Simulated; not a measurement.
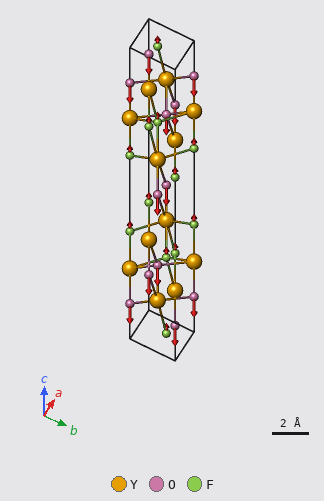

Normal modes of a crystal of YOF relaxed at 6 GPa, space group R-3m (No. 166), at the zone centre. The optical levels lie at 140 (×2), 251 (×2), 258, 273, 326 (×2), 372, 440 (×2), 487 (×3), 498 cm⁻¹. One mode is drawn. Displacements are drawn as red arrows; their common scale and sign are arbitrary. Style: ball-and-stick. Shown: the conventional cell (3 times the calculation's cell), from a free direction. Lengths and directions refer to the drawn axes.

Level of theory: DFT PBEsol, scalar-relativistic, plane waves, PAW. Settings: plane-wave cutoff 420 eV; k-point mesh 6 × 6 × 6; occupations fixed; target pressure 6 GPa; no spin polarisation.

Frequencies are those without the non-analytic (LO–TO) term.

Question: Which of these frequencies is the drawn mode's?

Answer: The level at 498 cm⁻¹. This is the A₂u mode, the highest optical level, infrared-active by symmetry. The O sublattice moves against the F and Y sublattices, along c; it stretches short O–Y bonds (2.24 Å); the kinetic energy is shared as O 79 %, F 17 %, Y 4 %. Its infrared intensity is 5.1 (D/Å)²/amu.

Run time: the PBEsol phonon run behind this took 6.4 min (wall time) on 2 threads of AMD EPYC (Zen 3), with a peak memory of 1 GiB. Command: `dft run input.yaml --threads 2 --pin off --max-ram 7168MiB --backend cpu --events-out ev --progress --plain --runs-dir out`. The host was shared, so the time is rough. The program was a development build.
